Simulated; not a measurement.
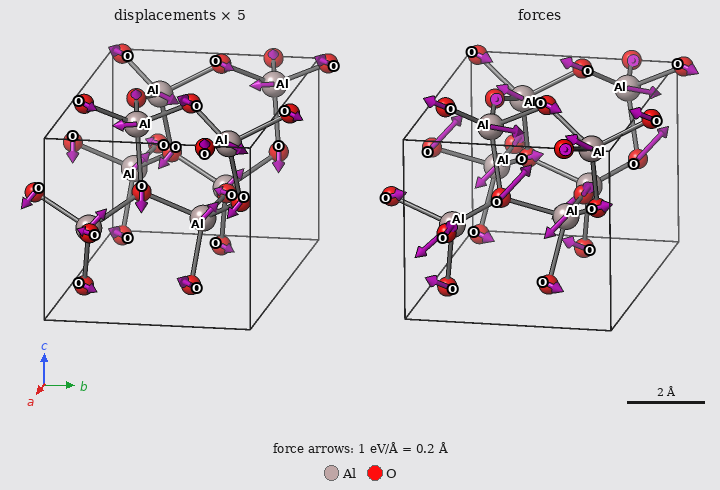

Left: solid Al$_{2}$O$_{3}$ (set up in Cmc2_1), with purple arrows for the displacements applied to it (without the part that the change of the cell carries along). Right: the displaced structure with the computed forces. Besides, the cell is strained by +0.5 % roughly along [0 2 −1], −1.8 % roughly along [0 1 2], none along the third axis (volume −1.2 %). The picture is a ball-and-stick view of the conventional cell (2 times the calculation's cell), seen slightly off an axis. Lengths and directions refer to the drawn axes.

Theory: DFT PBEsol, scalar-relativistic, plane waves, PAW. (plane-wave cutoff 420 eV; k-point mesh 6 × 6 × 6; occupations gaussian; smearing width 0.02 eV; no spin polarisation)

How do the forces relate to the distortion?

Answer. Atoms are displaced by up to 0.14 Å (root mean square over those that move 0.11 Å) relative to the cell. No relaxation follows. Some distances before and after: Al–O 1.790 → 1.563 to 1.970 Å, Al–O 1.682 → 1.586 to 1.805 Å. The space group (tolerance 0.01 Å) goes from Cmc2_1 (No. 36) to P1 (No. 1). Energy change: +203 meV per atom. Pressure: 1.8 GPa before, 7.4 GPa after. The principal stresses (compression positive) are 18.8 GPa along [2 −3 −1], 4.2 GPa roughly along [1 1 2], −0.8 GPa along [1 2 −3]. The largest force is 7 eV/Å, on an Al atom. The forces mostly point back along the displacements (cosine −0.82).

Of two timed runs behind this (PBEsol single point; inputs of 10 atoms), the shorter needed 28 s of wall time and the longer 48 s, on 2 threads of Arm Neoverse N1. Launch command: `dft run input.yaml --threads 2 --pin off --max-ram 5120MiB --backend cpu --events-out ev --progress --plain --runs-dir out`. The hosts were shared, and the program was a development build.
